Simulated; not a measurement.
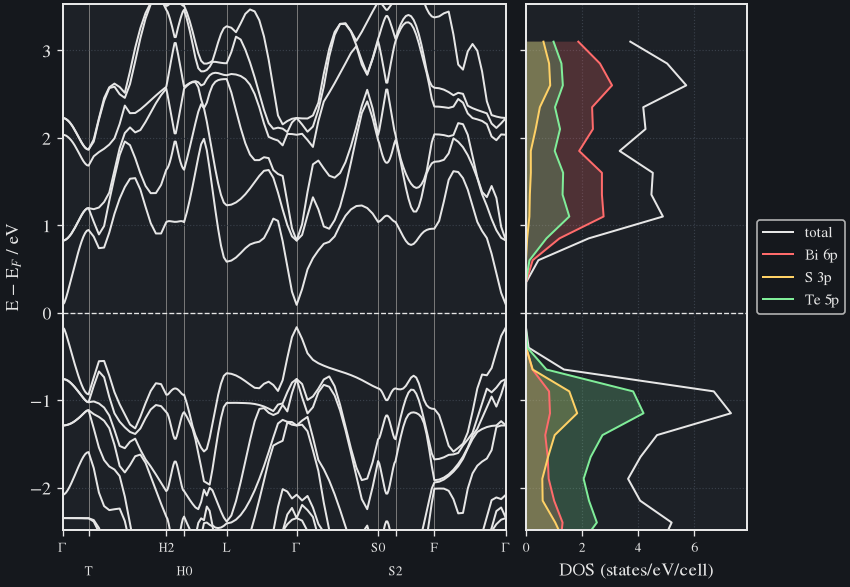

Band structure and density of states. Energies are counted from the Fermi level. The path runs straight from each named point to the next. The partial curves are projected on Löwdin-orthogonalised atomic shells.

Structure: Bi$_{2}$Te$_{2}$S, space group R-3m (No. 166), 5 atoms in the cell.

Level of theory: DFT with PBE, PAW plane waves, no spin polarisation, 7×7×7 k mesh, Fermi-Dirac smearing of 0.1 eV.

Q: Read off the fundamental gap and say whether it is direct.

A: The bands leave a gap. The gap along this path is 0.26 eV and direct: both edges lie at Γ.

Q: What are the direct gaps at Γ, H0 and L?

A: The direct gaps are 0.26 eV at Γ, 1.97 eV at H0 and 1.27 eV at L.

Q: Which states form the band edges?

A: By projected weight, the top eV of the valence band is Te 5p (60 %), S 3p (25 %) and Bi 6p (15 %); the bottom eV of the conduction band is Bi 6p (55 %) and Te 5p (35 %).

Q: Where is the tallest peak in the window, and which states make it?

A: The tallest peak in the window is at −1.2 eV; by projected weight it is Te 5p (60 %) and S 3p (25 %).

Q: How many bands meet at the valence-band top?

A: The top valence level at Γ is a single band, not degenerate (spin aside).

The atoms aren't at rest in this cell (largest force 0.8 eV/Å), so the relaxed material can differ. Spin-orbit coupling is left out, which matters for Bi and Te.

The run behind this (5 atoms in its input) took 80 s (wall time) on one thread of Arm Neoverse V1, with a peak memory of 0.75 GiB. The command was `dft run input.yaml --threads 1 --pin off --max-ram 2560MiB --backend cpu --events-out ev --progress --plain --runs-dir out`. The host was shared, and the program was a development build.
